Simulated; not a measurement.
Given this structure:

```
CELL_PARAMETERS angstrom
5.74330 0.00000 0.00000
0.00000 6.01392 0.00000
0.00000 0.00000 11.88712
ATOMIC_POSITIONS crystal
Ge 0.00000 0.00000 0.00000
Sb 0.50000 0.50000 0.00000
Sb 0.00000 0.50000 0.25000
Te 0.50000 0.00000 0.49350
Te 0.50000 0.50000 0.25478
Te 0.50000 0.00000 0.00650
Te 0.00000 0.00000 0.24522
Ge 0.50000 0.50000 0.50000
Sb 0.00000 0.00000 0.50000
Sb 0.50000 0.00000 0.75000
Te 0.00000 0.50000 0.99350
Te 0.00000 0.00000 0.75478
Te 0.00000 0.50000 0.50650
Te 0.50000 0.50000 0.74522
```

Work out the structure from the coordinates.

Chemical formula GeSb2Te4. Its lattice is body-centred orthorhombic, its space group Imm2 (No. 44). It has 14 atoms to the cell (2 Ge, 4 Sb, 8 Te). The coordination shell of Ge holds six Te in an octahedral arrangement at 2.87 to 3.01 Å. Sb sits among six Te in a distorted octahedral arrangement at 2.87 to 3.05 Å. Taking every contact within bonding distance, one finds Te 4 to 5 (mean 4.5). The bonds build a three-dimensional framework.

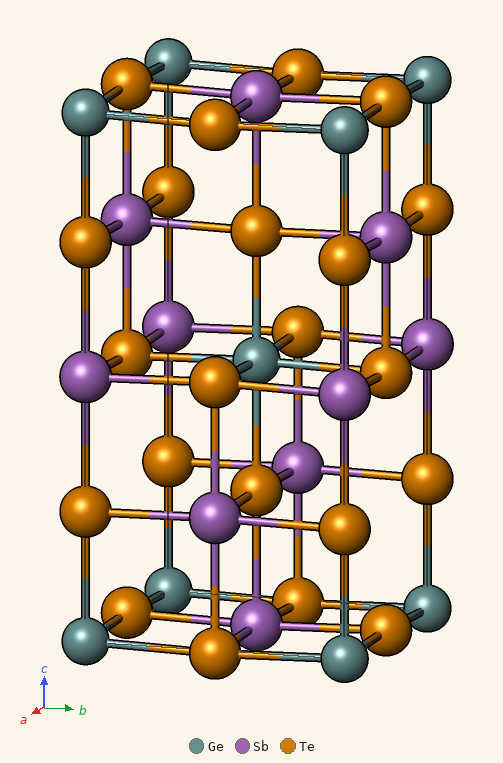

An orthographic ball-and-stick view of the structure, slightly off an axis. The parallelepiped is the conventional unit cell. Colours: germanium teal, antimony purple, tellurium orange.

The initial geometry was a structure listed in the Materials Project. The cell was then strained or its atoms displaced on purpose. An electronic-structure calculation with the program was run on it.

Run time: the PBEsol single point behind this (7 atoms in its input) needed 44 s (wall time) on 2 threads of Intel Xeon 6975P-C (Granite Rapids), with a peak memory of 1.7 GiB. Launch command: `dft run input.yaml --threads 2 --pin off --max-ram 5120MiB --backend cpu --events-out ev --progress --plain --runs-dir out`. The host was shared with other jobs. The program was a development build.
